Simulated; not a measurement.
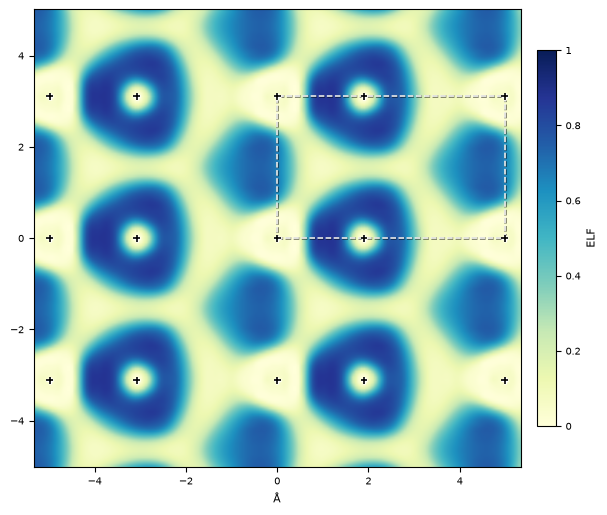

The ELF on a plane through atoms (crosses mark nuclei in the plane).

All numbers below come from an electronic-structure code, DFT PBEsol, scalar-relativistic, plane waves, PAW.

Candidates:
A. TiO$_{2}$, a = 7.64 Å, b = 7.64 Å, c = 7.64 Å, α = 102.54°, β = 113.04°, γ = 113.04°. Space group I4₁/amd; a structure from a database of computed crystals, not necessarily the ambient phase; computed without spin polarisation.
B. NbSn$_{7}$O$_{16}$ (cell charge +1, with a compensating background) (cell with a defect), a = 6.74 Å, b = 6.74 Å, c = 8.00 Å, α = 114.92°, β = 114.92°, γ = 90.00°. 
C. AlN, a = 3.11 Å, b = 3.11 Å, c = 4.98 Å, α = 90.00°, β = 90.00°, γ = 120.00°. Space group P6₃mc; a structure from a database of computed crystals, not necessarily the ambient phase.

### Which candidate gave the map?

Candidate C: AlN on the (11̄0) plane of the conventional cell, which holds Al and N. Al–N (1.90 Å): the ELF peaks at about 0.90 in the valence shell of N, 0.7 Å from its nucleus, and is about 0.85 at the midpoint.

Time and hardware: 3 timed runs behind this (inputs of 4 to 30 atoms) took 2.1 to 16 s of wall time each, on 8 threads of Arm Neoverse V1 or Arm Neoverse V2. The hosts were shared, and the program was a development build.
